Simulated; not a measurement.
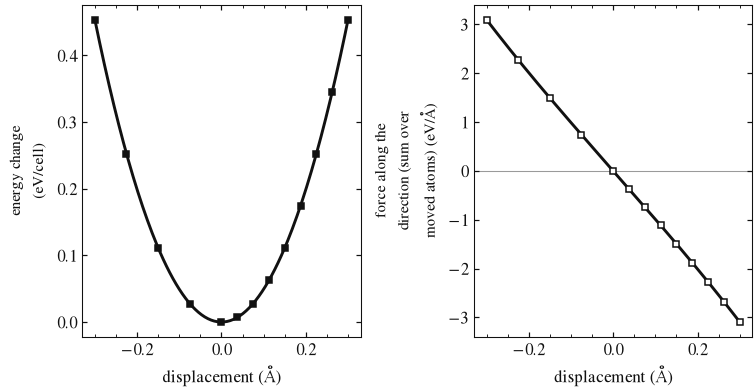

How it was computed, with an electronic-structure code: all atoms of one element of a crystal moved along a line, all else fixed, by plane-wave density functional theory with PAW datasets, free energies less that of the undisturbed cell; scalar-relativistic. Level: PBEsol, no spin polarisation.

```json
{"setting": "wave cutoff", "value": "420 eV"}
{"setting": "k mesh", "value": "12×12×12"}
{"setting": "occupations", "value": "Gaussian"}
{"setting": "smearing width", "value": "0.15 eV"}
{"setting": "k shift", "value": "(0, 0, 0) (mesh steps)"}
{"setting": "start", "value": "relaxed"}
{"setting": "moved element", "value": "Al"}
{"setting": "direction", "value": "(0.7071, 0.7071, 0) (Cartesian unit vector)"}
```

The given structure:
```
CELL_PARAMETERS angstrom
4.07130 0.00000 0.00000
0.00000 4.07130 0.00000
0.00000 0.00000 4.07130
ATOMIC_POSITIONS crystal
Sc 0.00000 0.00000 0.00000
Al 0.50000 0.00000 0.50000
Al 0.00000 0.50000 0.50000
Al 0.50000 0.50000 0.00000
```

Energy change and force along the direction (sum over moved atoms) against displacement for ScAl₃, space group Pm-3m (No. 221).

The points at displacement −0.225, −0.075, 0.15 and 0.3 follow from computed ones by symmetry.

The energy rises on both sides of the starting structure, which is therefore the lowest of these points. The energy change is 0.4537 eV/cell at displacement −0.3000 Å and 0.4537 eV/cell at 0.3000 Å; the lowest computed point is at displacement 0.0000 Å (0.0000 eV/cell). The force along the direction (sum over moved atoms) falls from 3.10 eV/Å at displacement −0.3000 Å to −3.10 eV/Å at 0.3000 Å, and changes sign near 0.000 Å. The harmonic force constant k (E = k x²/2 near the start) is 9.85 eV/Å².

Timing: 9 of the runs behind this (PBEsol single point; inputs of 4 atoms) needed 4.9 to 23 s of wall time each (median 22 s), on one thread of Arm Neoverse V2. Launch command: `dft run input.yaml --threads 1 --pin off --max-ram 2560MiB --backend cpu --events-out ev --progress --plain --runs-dir out`. The hosts were shared, and the program was a development build.
